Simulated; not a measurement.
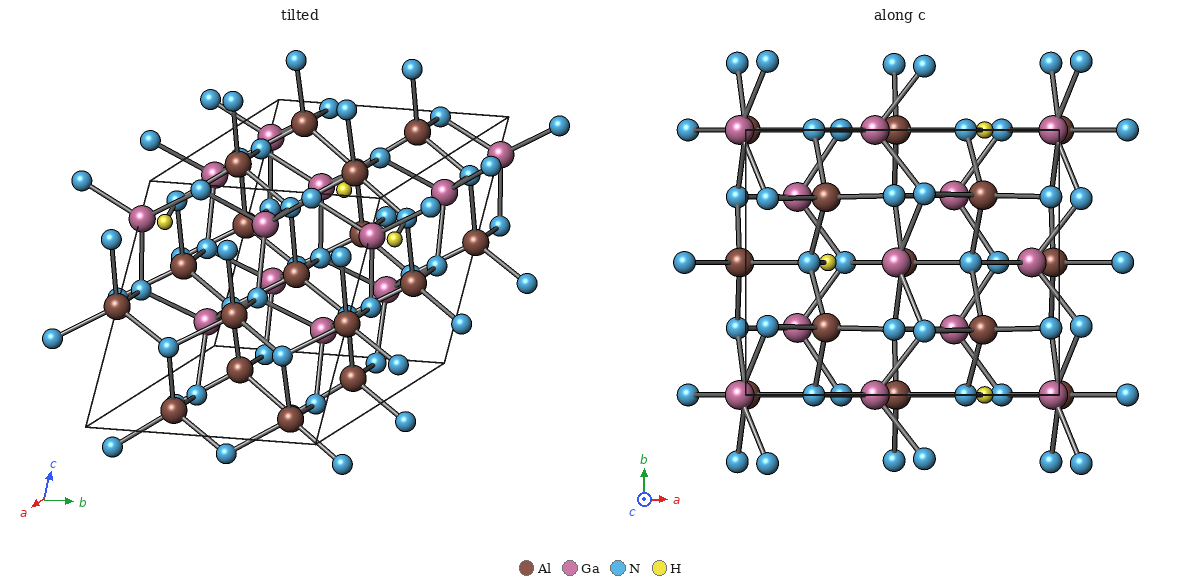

The image is a ball-and-stick drawing of a crystal, viewed slightly off an axis and along the c axis. The box is the conventional unit cell; atoms on or close to its faces, edges and corners are drawn wherever they repeat. Some neighbours outside the box are added. Cell: a = 10.286 Å, b = 6.344 Å, c = 7.526 Å, α = 90.00°, β = 133.11°, γ = 90.00°.

What structure is drawn here?

The material is Al4Ga4HN8. Symmetry: Cm (No. 8), base-centred monoclinic lattice. Content of the cell: 8 Al, 8 Ga, 2 H, 16 N (Z = 2). By contacts within bonding range, the coordination numbers are Al 4, Ga 3 to 4 (mean 3.8), H 1 and N 4.

The model was built from a structure listed in the Materials Project, repeated into a supercell with a point defect put in. Later steps of the study changed the cell or its atoms. It was run through an electronic-structure code as a DFT input.

Time and hardware: a run of the PBE path search behind this (17 atoms in its input) took 67 s of wall time on 4 threads of Arm Neoverse V1, with a peak memory of 0.85 GiB. The host was shared with other jobs. The program was a development build.
